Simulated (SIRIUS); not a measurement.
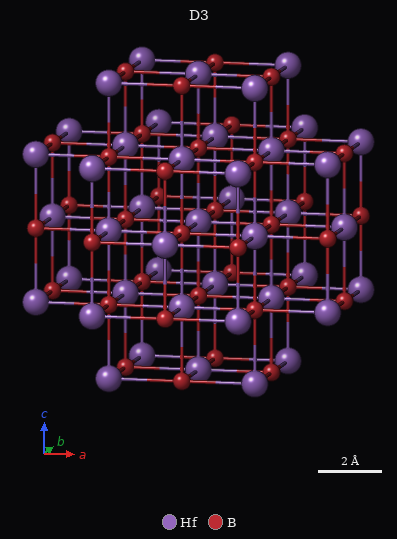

Solid HfB (set up in Fm-3m), relaxed (cell and atoms) with several dispersion corrections. The picture shows the result with D3. Style: ball-and-stick. Shown: the conventional cell (4 times the calculation's cell), slightly off an axis. Lengths and directions refer to the drawn axes.

Computed with SIRIUS 7.12.0: revPBE, dojo-sr-pbe-0.4.1-standard. Set-up: plane-wave cutoff 1054 eV; k-point mesh 7 × 7 × 7; occupations fermi-dirac; smearing width 0.05 eV; optimiser BFGS; no spin polarisation.

```tsv
dispersion correction	volume (Å³/atom)	a (Å)
D3	13.814	4.799
none	14.323	4.857
D4	13.776	4.794
D3(BJ)	?	?
```

Q: Fill in the missing row.

A: With D3(BJ) the volume is the smallest of the series, below D4 (13.776). The calculation gives 13.691 Å³/atom (a = 4.785 Å). In order of volume: D3(BJ) < D4 < D3 < none; the spread is 4.6 %.

Whether another phase lies lower wasn't checked.

Wall time of the runs with 2 atoms in the input: revPBE+D3(BJ) cell relaxation, 48 s; revPBE+D3 cell relaxation, 48 s; revPBE cell relaxation, 49 s; revPBE+D4 cell relaxation, 81 s. They ran on one thread of Intel Xeon 6975P-C (Granite Rapids). This isn't a like-for-like benchmark. The hosts were shared with other jobs.
